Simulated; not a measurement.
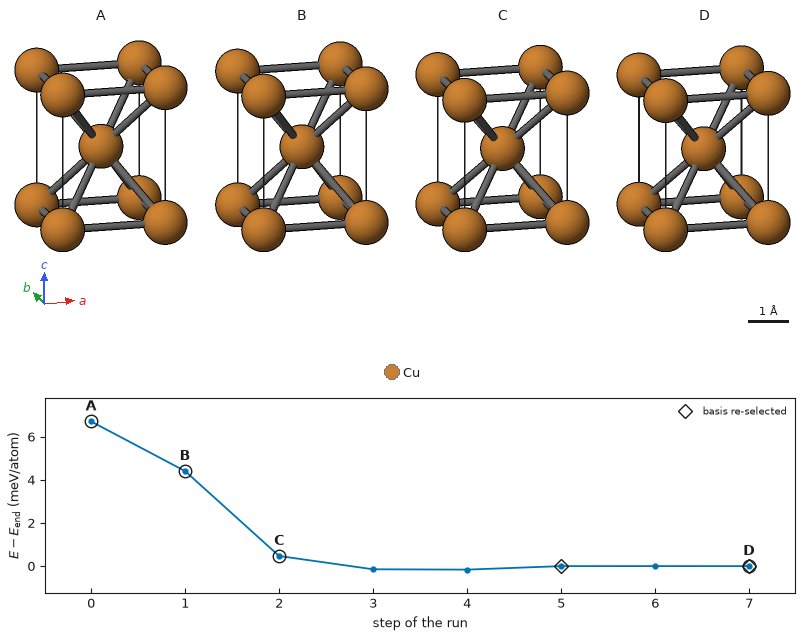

Frames of a relaxation of solid Cu (set up in Immm), marked on the history of the run. The picture is a ball-and-stick view of the cell of the calculation, seen slightly off an axis.

Case: uniaxial strain along a of +6.0 %; b, c and atoms relaxed.

These are results of an electronic-structure code, DFT PBEsol, scalar-relativistic, plane waves, PAW, not measurements.

Input
```yaml
crystal:
  lattice:
    - [1.8886085606, 1.8886085606, 0.0]
    - [-1.7549805964, 1.7549805964, 0.0]
    - [0.0, 0.0, 3.5099611928]
  atoms:
    - { symbol: Cu, position: [0.0, 0.0, 0.0] }
    - { symbol: Cu, position: [0.5, 0.5, 0.5] }
basis:
  ecutwfc: 420
kpoints:
  mp_grid: { grid: [20, 20, 14] }
hamiltonian:
  xc: pbesol
scf:
  occupations: { method: gaussian, width: 0.1 }
output:
  forces: true
  stress: true
  eigenvalues: true
relax:
  adjacent_minimum: "off"
  f_tol: 0.008
  max_steps: 40
  cell: { stress_tol: 0.015, fix: [a, angles] }
```

Launched with:
```bash
dft run input.yaml --threads 1 --pin off --max-ram 2560MiB --backend cpu --events-out ev --progress --plain --runs-dir out
```

**What happens along the run?**

No atom moves by more than 0.005 Å relative to the cell. The drawn cell changes as follows: a unchanged at 2.671 Å, b 2.482 → 2.552 Å (+2.8 %), c 3.510 → 3.363 Å (−4.2 %); the volume changes by −1.5 %. Among the contacts that change: Cu1–Cu1 2.482 → 2.552 Å, Cu1–Cu2 2.530 → 2.498 Å. The space group stays Immm (No. 71). The energy falls by 6.7 meV per atom in 5 accepted moves (7 points after the start). All forces vanish by symmetry, so only the cell relaxes. The pressure goes from −3.72 to −1.70 GPa. The SCF was repeated twice at an unchanged geometry on a basis and grid sized afresh for the cell, which shifted the energy by 0.2 meV per atom at most. Cost: 98 s on 1 thread of Intel(R) Xeon(R) 6975P-C (Granite Rapids) (shared host), peak memory 0.73 GiB. Energy changes below include the shifts from bases selected anew. From step 0 to 1: volume −0.4 %, energy −2.3 meV per atom. From step 1 to 2: volume −0.2 %, energy −3.9 meV per atom. From step 2 to 7: volume −0.9 %, energy −0.5 meV per atom.

| step | E − E(0), meV/atom | pressure, GPa | volume, Å³/atom | note |
| --- | --- | --- | --- | --- |
| 0 | 0.00 | -3.72 | 11.634 |  |
| 1 | -2.30 | -3.17 | 11.585 |  |
| 2 | -6.24 | -3.12 | 11.562 |  |
| 3 | -6.86 | -1.30 | 11.432 |  |
| 4 | -6.87 | -1.70 | 11.460 |  |
| 5 | -6.71 | -1.68 | 11.460 | same geometry, new basis |
| 6 | -6.71 | -1.70 | 11.461 |  |
| 7 | -6.71 | -1.70 | 11.461 | same geometry, new basis |
